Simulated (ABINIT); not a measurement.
FePt

```yaml
crystal:
  lattice:
    - [2.72350, 0.00000, 0.00000]
    - [0.00000, 2.72350, 0.00000]
    - [0.00000, 0.00000, 3.72000]
  atoms:
    - { symbol: Pt, position: [0.50000, 0.50000, 0.50000] }
    - { symbol: Fe, position: [0.00000, 0.00000, 0.00000] }
```

Space group P4/mmm; spin-polarised.

These are results of Kohn-Sham DFT of a periodic cell, r2SCAN, unnamed-code PAW PBE default generated set, frozen core (ABINIT 10.8.3), not measurements.

Core electrons are frozen (PAW), and the valence fields are smoothed inside the atomic spheres.

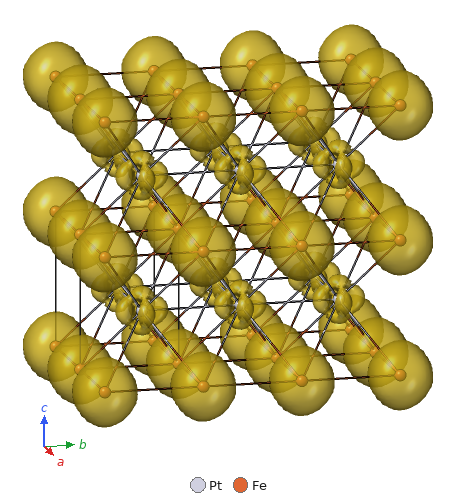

Figure 1. Isosurfaces of the spin density at +0.15 (yellow) and −0.15 e/Å³ (cyan), seen slightly off an axis. Sticks mark near contacts.

**Which atoms carry the moments, and with what signs?**

The largest spin moments sit on Fe: +3.2 μB in one cell of 2 atoms, with smaller moments on other sites: Pt (up to +0.33 μB): parallel main moments, as the calculation's own cell holds one site of this kind. The cell of the calculation (2 atoms) carries 3.5 μB of net spin moment. Only one sign reaches the isovalue.

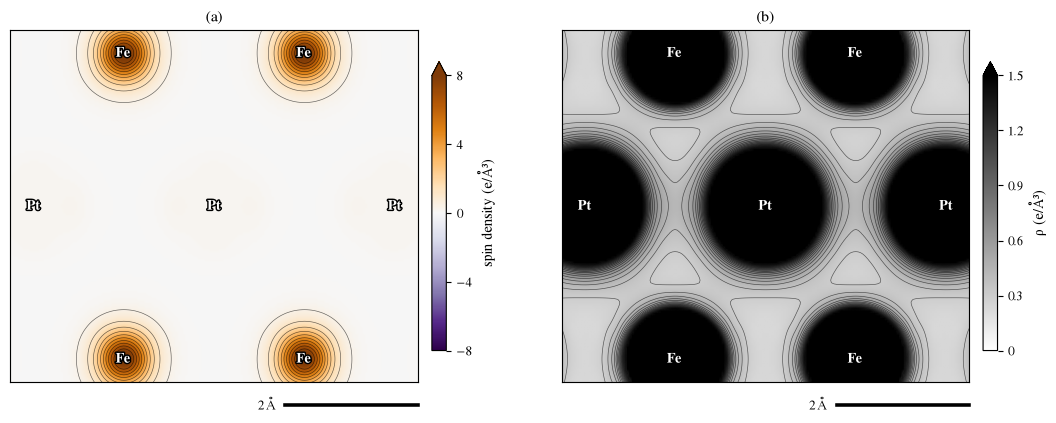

Figure 2. (a) magnetisation density (up minus down); (b) valence electron density on the (011) plane of the conventional cell.

**What does the map show?**

The section cuts through Pt and Fe sites.
Fe–Pt (2.68 Å): the density is about 0.35 e/Å³ at the midpoint.
Pt–Pt (2.72 Å): ρ at the midpoint is about 0.42 e/Å³.
Fe–Fe (2.72 Å): the density is about 0.24 e/Å³ at the midpoint.
Between the atoms the lowest density in this plane is 0.23 e/Å³.

Cost: the r2SCAN band structure behind this (2 atoms in its input) took 2.6 min of wall time on 4 MPI ranks of Intel Xeon 6975P-C (Granite Rapids). The command was `mpirun --bind-to none -np 4 abinit run.abi > log 2>&1`. The host was shared with other jobs.
